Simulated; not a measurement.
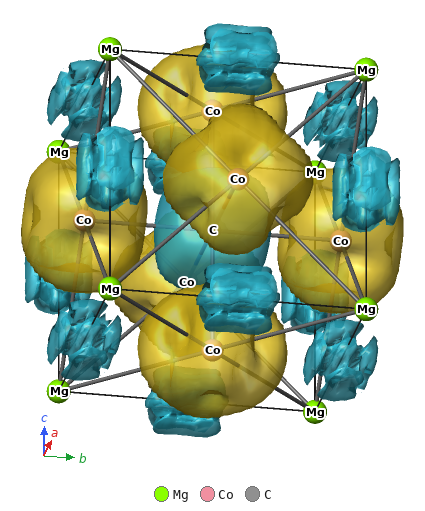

Figure 1: MgCo₃C. Isosurfaces of the magnetisation density (up minus down) at +0.006 (yellow) and −0.006 e/Å³ (cyan), seen at an oblique angle. Sticks mark near contacts.

Space group Pm-3m; a cell that goes back to a database of computed crystals (as listed there, or changed since), not necessarily the ambient phase; started from the database_221 prototype, which need not be the ambient phase; spin-polarised.

Method: DFT PBE, scalar-relativistic, plane waves, PAW.

### Where is the spin, and how is it ordered?

The largest spin moments sit on Co: +0.4 μB (×3) in one cell of 5 atoms: parallel moments (a ferromagnetic arrangement) in this solution. The cell of the calculation (5 atoms) carries 1.1 μB of net spin moment.

The PBE cell relaxation behind this (5 atoms in its input) took 84 s (wall time) on one thread of Arm Neoverse V2, with a peak memory of 0.47 GiB. The host was shared with other jobs. The program was a development build.
